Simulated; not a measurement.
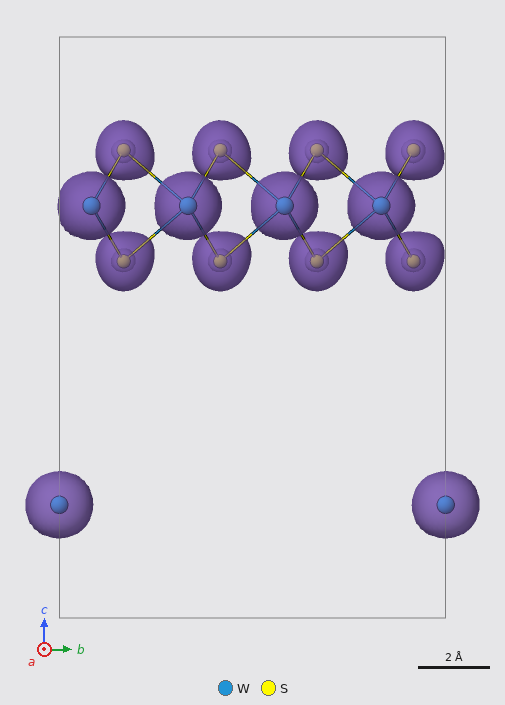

The picture shows: W₁₇S₃₂ (cell charge +1, with a compensating background) (cell with a defect). Isosurface of the valence electron density at 0.8 e/Å³ (purple), seen along the a axis. Sticks mark near contacts.

Spin-polarised.

Computed with DFT PBE+D3(BJ), scalar-relativistic, plane waves, PAW.

The density is the valence pseudo-density of a PAW calculation; it isn't the true density close to the nuclei.

Question: What does this surface tell about the bonding?

Answer: At this value the density breaks into separate islands; it holds about 55 % of the electrons treated as valence (semicore included). It bridges none of the near contacts. It is pinched off along the sampled W–S (2.41 Å) contacts. On the grid the lowest density along these lines, outside the cores, is 0.63 e/Å³ (W–S, 2.41 Å).
